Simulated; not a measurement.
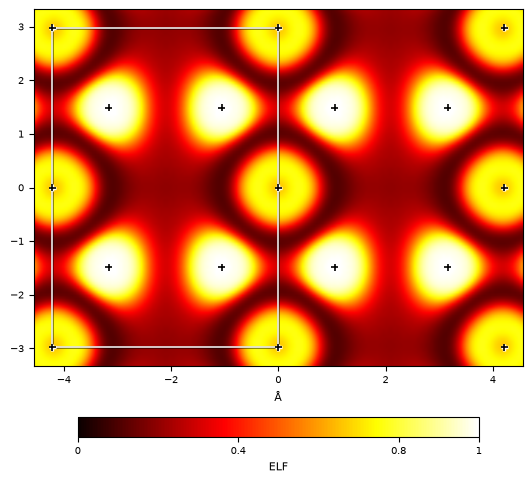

The ELF on a plane through atoms (crosses mark nuclei in the plane).

Level of theory: DFT PBE, scalar-relativistic, plane waves, PAW.

Candidates:
A. Cu$_{3}$N, a = 3.83 Å, b = 3.83 Å, c = 3.83 Å, α = 90.00°, β = 90.00°, γ = 90.00°. Space group Pm-3m; computed without spin polarisation.
B. VH$_{2}$, a = 4.21 Å, b = 4.21 Å, c = 4.21 Å, α = 90.00°, β = 90.00°, γ = 90.00°. Space group Fm-3m; computed without spin polarisation.
C. Cu (slab), a = 2.57 Å, b = 2.57 Å, c = 27.70 Å, α = 90.00°, β = 90.00°, γ = 90.00°. Computed without spin polarisation.

Which system is this?

Answer. Candidate B: VH$_{2}$ on the (011) plane of the conventional cell, which holds V and H. V–H (1.82 Å): the ELF climbs to about 1 towards the hydrogen.

Run times: 3 timed runs behind this (inputs of 3 to 8 atoms) needed 5.6 to 43 s of wall time each, on one thread of AMD EPYC 9R45 (Zen 5) or Intel Xeon 6975P-C (Granite Rapids). The hosts were shared, so the times are rough. The program was a development build.
